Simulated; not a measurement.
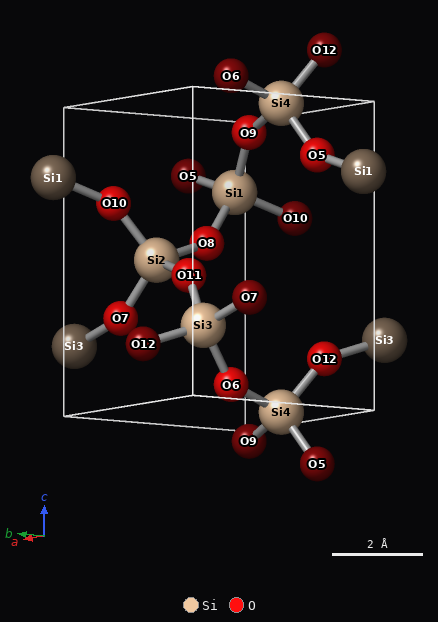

Figure 1. The structure as given in the input (ball-and-stick view of the cell of the calculation, seen at an oblique angle; neighbours outside the cell are drawn fainter; atoms are numbered from 1 in the order of the input).

# SiO$_{2}$: a changed input and its effect

System: SiO$_{2}$ (P4₁2₁2, 12 atoms in the cell).
Method of run A: Kohn-Sham DFT of a periodic cell, PBE, all-electron LAPW, scalar-relativistic, no spin polarisation.

The structure derives from an entry of the Crystallography Open Database. Text and figures count atoms from 1; the logs count them from 0 in places.

## The input, run A
```yaml
crystal:
  lattice:
    - [4.982, 0.0, 0.0]
    - [0.0, 4.982, 0.0]
    - [0.0, 0.0, 6.963]
  atoms:
    - { symbol: Si, position: [0.79897, 0.20103, 0.75] }
    - { symbol: Si, position: [0.70103, 0.70103, 0.5] }
    - { symbol: Si, position: [0.20103, 0.79897, 0.25] }
    - { symbol: Si, position: [0.29897, 0.29897, 0.0] }
    - { symbol: O, position: [0.10347, 0.23989, 0.82187] }
    - { symbol: O, position: [0.26011, 0.60347, 0.07187] }
    - { symbol: O, position: [0.89653, 0.76011, 0.32187] }
    - { symbol: O, position: [0.73989, 0.39653, 0.57187] }
    - { symbol: O, position: [0.60347, 0.26011, 0.92813] }
    - { symbol: O, position: [0.76011, 0.89653, 0.67813] }
    - { symbol: O, position: [0.39653, 0.73989, 0.42813] }
    - { symbol: O, position: [0.23989, 0.10347, 0.17813] }
kpoints:
  mp_grid: { grid: [6, 6, 4] }
scf:
  occupations: { method: fermi_dirac, width: 0.05 }
hamiltonian:
  xc: pbe
  pseudopotentials: { kind: all_electron, lapw: { basis_error: 0.001 } }
output:
  forces: true
  stress: true
  eigenvalues: true
  populations: true
```

Launched with:
```bash
dft run input.yaml --threads 8 --pin off --max-ram 24576MiB --backend cpu --events-out ev --progress --plain --runs-dir out
```

Hardware: 8 threads of Intel Xeon (Granite Rapids), 64 GiB of memory available, shared host.

## Output, shortened to warnings, some set-up lines, iterations and results (run A)
```
Basis set: ecut = 560.3220001357319 eV, 5255 PW (Γ), exchange–correlation at level 2
Symmetry: 8 space group operations
k-points: 30 of 144 (time reversal used)
Initial density: superposition of atomic densities (chi_scale 0.1, normalization cell, long waves kept (reshape's long-wave potential 0.05 eV rms))
[...]
SCF iter   1: F=—  HF=-47982.694886 eV  |F-HF|=—  |Δ(HF+E_count)|=         —  Δρ=1.35e-1  dr2=2.93e1  ethr=2.62e-2  ⟨swp⟩=2.2  Hψ=14528  notcnv=0
SCF iter   2: F=—  HF=-47969.848959 eV  |F-HF|=—  |Δ(HF+E_count)|=    1.28e1  Δρ=3.01e-2  dr2=9.27e-1  ethr=8.28e-4  ⟨swp⟩=2.2  Hψ=10835  notcnv=0
SCF iter   3: F=—  HF=-47969.630015 eV  |F-HF|=—  |Δ(HF+E_count)|=         —  Δρ=2.14e-2  dr2=7.74e-1  ethr=8.27e-4  ⟨swp⟩=2.6  Hψ=6196  notcnv=0
SCF iter   4: F=—  HF=-47969.617090 eV  |F-HF|=—  |Δ(HF+E_count)|=   1.29e-2  Δρ=3.99e-3  dr2=2.37e-2  ethr=6.91e-4  ⟨swp⟩=3.0  Hψ=6290  notcnv=0
SCF iter   5: F=—  HF=-47969.627443 eV  |F-HF|=—  |Δ(HF+E_count)|=   1.04e-2  Δρ=6.24e-4  dr2=9.57e-4  ethr=2.12e-5  ⟨swp⟩=3.0  Hψ=6266  notcnv=0
SCF iter   6: F=—  HF=-47969.628228 eV  |F-HF|=—  |Δ(HF+E_count)|=   7.84e-4  Δρ=1.15e-4  dr2=3.17e-5  ethr=8.54e-7  ⟨swp⟩=3.0  Hψ=6350  notcnv=0
SCF iter   7: F=—  HF=-47969.628235 eV  |F-HF|=—  |Δ(HF+E_count)|=   7.06e-6  Δρ=2.12e-5  dr2=6.30e-7  ethr=2.83e-8  ⟨swp⟩=3.0  Hψ=6315  notcnv=0
SCF iter   8: F=-47969.628237 eV  HF=-47969.628237 eV  |F-HF|=9.59e-8  |Δ(HF+E_count)|=   2.52e-6  Δρ=5.30e-6  dr2=5.25e-8  ethr=5.63e-10  ⟨swp⟩=3.0  Hψ=6403  notcnv=0
SCF 1 converged in 8 iterations: F = -47969.628237 eV  dr2 = 5.25e-8
SCF converged after 8 iterations
Free energy (F): -47969.628237 eV
Harris-Foulkes:  -47969.628237 eV  (|F-HF|=9.59e-8)
Internal energy: -47969.628237 eV  (E = F + TS)
E sigma→0 (E₀):  -47969.628237 eV
Fermi energy:    4.869306 eV
--- Per-component energies (eV) ---
  E_band       = -11458.781135
  E_kinetic    = 48049.964729
  E_xc         = -4155.470940
  E_electrostatic = -91864.122026  (all electrons and nuclei)
  E_smearing   = -0.000000  (= −TS)
  E_closure    = 0.000000  (closes the sum)
  E_atoms      = -47874.655558  (free atoms, spherical and without spin; not in F)
  Σ components = -47969.628237   (vs F -47969.628237, Δ=0.00e0)
  Basis errors (estimates in eV, not in F): energy 5.4e-4 per atom: plane waves 5.1e-4 (3.2e-4 summed), levels above the bands 7.4e-78, relativity 3.7e-8, radial functions 3.6e-5, core shells 1.2e-10; eigenvalues (radial functions only) 9.1e-6; not estimated: angular momenta, meshes, grids; target …
--- Forces (eV/Å), atoms counted from 1 ---
  atom   1  Si     0.09879595    -0.09879595     0.00000000
  atom   2  Si    -0.09879595    -0.09879595     0.00000000
  atom   3  Si    -0.09879595     0.09879595     0.00000000
  atom   4  Si     0.09879595     0.09879595    -0.00000000
  atom   5  O      0.09379578    -0.07906650    -0.39070924
  atom   6  O      0.07906650     0.09379578    -0.39070924
  atom   7  O     -0.09379578     0.07906650    -0.39070924
  atom   8  O     -0.07906650    -0.09379578    -0.39070924
  atom   9  O      0.09379578     0.07906650     0.39070924
  atom  10  O      0.07906650    -0.09379578     0.39070924
  atom  11  O     -0.09379578    -0.07906650     0.39070924
  atom  12  O     -0.07906650     0.09379578     0.39070924
  max |Σ_I F_I| component: 5.55e-17 eV/Å
--- Stress (GPa, compression-positive) ---
        6.064401       0.000000      -0.000000
        0.000000       6.064401      -0.000000
       -0.000000      -0.000000       6.721313
  P = ⅓ Tr σ = 6.2834 GPa (62.834 kbar)
--- Löwdin populations: 12 sites ---
  site symbol       q [e]
     0     Si     12.1755
     1     Si     12.1755
     2     Si     12.1755
     3     Si     12.1755
     4      O      8.8038
     5      O      8.8038
     6      O      8.8038
     7      O      8.8038
     8      O      8.8038
     9      O      8.8038
    10      O      8.8038
    11      O      8.8038
  spilling = 0.007226 (of n_electrons = 120.000000)
```

For run B the input was changed thus:
```diff
-    - { symbol: Si, position: [0.79897, 0.20103, 0.75] }
-    - { symbol: Si, position: [0.70103, 0.70103, 0.5] }
-    - { symbol: Si, position: [0.20103, 0.79897, 0.25] }
-    - { symbol: Si, position: [0.29897, 0.29897, 0.0] }
-    - { symbol: O, position: [0.10347, 0.23989, 0.82187] }
-    - { symbol: O, position: [0.26011, 0.60347, 0.07187] }
-    - { symbol: O, position: [0.89653, 0.76011, 0.32187] }
-    - { symbol: O, position: [0.73989, 0.39653, 0.57187] }
-    - { symbol: O, position: [0.60347, 0.26011, 0.92813] }
-    - { symbol: O, position: [0.76011, 0.89653, 0.67813] }
-    - { symbol: O, position: [0.39653, 0.73989, 0.42813] }
-    - { symbol: O, position: [0.23989, 0.10347, 0.17813] }
+    - { symbol: Si, position: [0.800419, 0.200472, 0.747239] }
+    - { symbol: Si, position: [0.693949, 0.705574, 0.501206] }
+    - { symbol: Si, position: [0.211687, 0.801396, 0.247966] }
+    - { symbol: Si, position: [0.298817, 0.291225, -0.00174] }
+    - { symbol: O, position: [0.098978, 0.235739, 0.825863] }
+    - { symbol: O, position: [0.268988, 0.612833, 0.063198] }
+    - { symbol: O, position: [0.904619, 0.759638, 0.316318] }
+    - { symbol: O, position: [0.735451, 0.395223, 0.572456] }
+    - { symbol: O, position: [0.603935, 0.261436, 0.924768] }
+    - { symbol: O, position: [0.763475, 0.899843, 0.678007] }
+    - { symbol: O, position: [0.393546, 0.733166, 0.418426] }
+    - { symbol: O, position: [0.243587, 0.113498, 0.178] }
```

What does this change do to the results?

With the same functional and potentials, run B lies 33.9 meV per atom higher. The gap on the mesh goes from 5.77 to 5.63 eV. The pressure goes from 6.28 to 6.77 GPa. The largest force goes from 0.410 to 3.910 eV/Å. The SCF takes 10 iterations against 8. The irreducible k-points go from 30 to 76. The plane waves at Γ go from 5255 to 6041. On the same kind of shared host run B took about 3.4 times as long.

## Output, shortened to warnings, some set-up lines, iterations and results (run B)
```
Basis set: ecut = 618.9292231302849 eV, 6041 PW (Γ), exchange–correlation at level 2
Symmetry: 1 space group operations
k-points: 76 of 144 (time reversal used)
Initial density: superposition of atomic densities (chi_scale 0.1, normalization cell, long waves kept (reshape's long-wave potential 0.07 eV rms))
[...]
SCF iter   1: F=—  HF=-47982.389583 eV  |F-HF|=—  |Δ(HF+E_count)|=         —  Δρ=1.40e-1  dr2=3.17e1  ethr=2.86e-2  ⟨swp⟩=2.2  Hψ=35375  notcnv=0
SCF iter   2: F=—  HF=-47969.442234 eV  |F-HF|=—  |Δ(HF+E_count)|=    1.29e1  Δρ=3.23e-2  dr2=9.97e-1  ethr=8.88e-4  ⟨swp⟩=2.2  Hψ=27930  notcnv=0  defer=1
SCF iter   3: F=—  HF=-47969.227774 eV  |F-HF|=—  |Δ(HF+E_count)|=         —  Δρ=2.14e-2  dr2=7.45e-1  ethr=8.88e-4  ⟨swp⟩=3.0  Hψ=14677  notcnv=0
SCF iter   4: F=—  HF=-47969.215068 eV  |F-HF|=—  |Δ(HF+E_count)|=   1.27e-2  Δρ=4.92e-3  dr2=3.46e-2  ethr=6.65e-4  ⟨swp⟩=3.0  Hψ=15967  notcnv=0
SCF iter   5: F=—  HF=-47969.218403 eV  |F-HF|=—  |Δ(HF+E_count)|=   3.34e-3  Δρ=1.56e-3  dr2=3.61e-3  ethr=3.09e-5  ⟨swp⟩=3.0  Hψ=15656  notcnv=0
SCF iter   6: F=—  HF=-47969.220772 eV  |F-HF|=—  |Δ(HF+E_count)|=   2.37e-3  Δρ=3.21e-4  dr2=2.52e-4  ethr=3.22e-6  ⟨swp⟩=3.0  Hψ=15604  notcnv=0
SCF iter   7: F=—  HF=-47969.221305 eV  |F-HF|=—  |Δ(HF+E_count)|=   5.32e-4  Δρ=1.07e-4  dr2=1.70e-5  ethr=2.25e-7  ⟨swp⟩=3.0  Hψ=15196  notcnv=0
SCF iter   8: F=—  HF=-47969.221316 eV  |F-HF|=—  |Δ(HF+E_count)|=   1.14e-5  Δρ=4.99e-5  dr2=3.34e-6  ethr=1.52e-8  ⟨swp⟩=3.0  Hψ=14746  notcnv=0
SCF iter   9: F=—  HF=-47969.221318 eV  |F-HF|=—  |Δ(HF+E_count)|=   1.54e-6  Δρ=1.12e-5  dr2=2.15e-7  ethr=2.98e-9  ⟨swp⟩=3.0  Hψ=14743  notcnv=0
SCF iter  10: F=-47969.221318 eV  HF=-47969.221318 eV  |F-HF|=7.77e-8  |Δ(HF+E_count)|=   7.82e-7  Δρ=3.96e-6  dr2=3.06e-8  ethr=1.92e-10  ⟨swp⟩=3.0  Hψ=14758  notcnv=0
SCF 1 converged in 10 iterations: F = -47969.221318 eV  dr2 = 3.06e-8
SCF converged after 10 iterations
Free energy (F): -47969.221318 eV
Harris-Foulkes:  -47969.221318 eV  (|F-HF|=7.77e-8)
Internal energy: -47969.221318 eV  (E = F + TS)
E sigma→0 (E₀):  -47969.221318 eV
Fermi energy:    4.906414 eV
--- Per-component energies (eV) ---
  E_band       = -11458.822714
  E_kinetic    = 48051.142303
  E_xc         = -4155.463675
  E_electrostatic = -91864.899947  (all electrons and nuclei)
  E_smearing   = -0.000000  (= −TS)
  E_closure    = 0.000000  (closes the sum)
  E_atoms      = -47874.655558  (free atoms, spherical and without spin; not in F)
  Σ components = -47969.221318   (vs F -47969.221318, Δ=0.00e0)
  Basis errors (estimates in eV, not in F): energy 5.3e-4 per atom: plane waves 4.9e-4 (3.2e-4 summed), levels above the bands 1.2e-77, relativity 1.0e-7, radial functions 3.7e-5, core shells 5.1e-10; eigenvalues (radial functions only) 5.3e-6; not estimated: angular momenta, meshes, grids; target …
--- Forces (eV/Å), atoms counted from 1 ---
  atom   1  Si    -0.29554349     0.63572240     0.94244253
  atom   2  Si     1.88502851    -0.80811027    -1.49177710
  atom   3  Si    -2.48116026     0.54879587    -2.97126010
  atom   4  Si     0.89441460     2.94526327    -0.32503379
  atom   5  O      0.19869484    -0.16231627    -0.94958910
  atom   6  O      0.08591530    -0.82622412    -0.40650683
  atom   7  O     -1.57803402    -0.11753238     1.26256258
  atom   8  O     -0.25174760     1.09088399    -1.08273634
  atom   9  O     -0.05558084    -0.13682836     0.33776886
  atom  10  O     -0.33250967    -1.24774368    -0.32675472
  atom  11  O      2.20762381    -0.44129193     3.05323773
  atom  12  O     -0.27712194    -1.48061774     1.95763150
  max |Σ_I F_I| component: 2.08e-5 eV/Å
--- Stress (GPa, compression-positive) ---
        7.010399      -0.213070       4.158059
       -0.213070       4.187643      -1.577519
        4.158059      -1.577519       9.112298
  P = ⅓ Tr σ = 6.7701 GPa (67.701 kbar)
--- Löwdin populations: 12 sites ---
  site symbol       q [e]
     0     Si     12.1672
     1     Si     12.1842
     2     Si     12.1775
     3     Si     12.1769
     4      O      8.8077
     5      O      8.8077
     6      O      8.8051
     7      O      8.8017
     8      O      8.8061
     9      O      8.7959
    10      O      8.7996
    11      O      8.8021
  spilling = 0.007236 (of n_electrons = 120.000000)
```

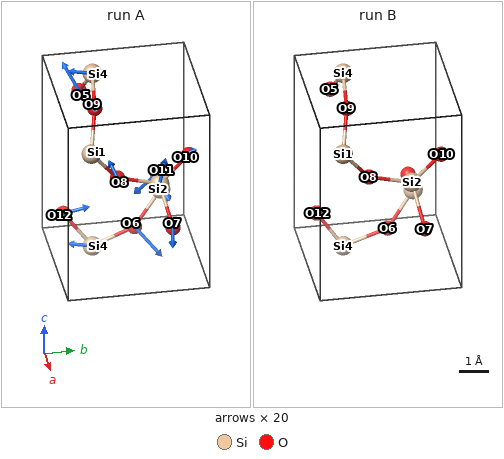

Figure 2. The two input geometries at one scale (ball-and-stick view of the cell of the calculation, seen at an oblique angle). The blue arrows on the first give the shifts of the atoms relative to the cell, with their mean removed, magnified 20 times. The atom that moves furthest is an O atom (0.071 Å). By element the largest moves are O 0.071 Å, Si 0.053 Å. (The mean shift of all atoms is removed.) The lattice vectors keep their values. Among the contacts that change: O–Si 1.604 → 1.683 Å, O–Si 1.604 → 1.531 Å, O–Si 1.609 → 1.637 Å, O–Si 1.609 → 1.584 Å.

## The two runs side by side

| quantity | run A | run B |
| --- | --- | --- |
| outcome | converged | converged |
| free energy per atom (eV) | −3997.4690 | −3997.4351 |
| gap on the mesh (eV) | 5.77 | 5.63 |
| pressure (GPa) | 6.28 | 6.77 |
| largest force (eV/Å) | 0.410 | 3.910 |
| SCF iterations | 8 | 10 |
| irreducible k-points | 30 | 76 |
| plane waves at Γ | 5255 | 6041 |
| wall time (shared host) | 43 s | 2.4 min |

For run A: The cell is under a pressure of 6.3 GPa at this level, so it is not at its volume of zero pressure.
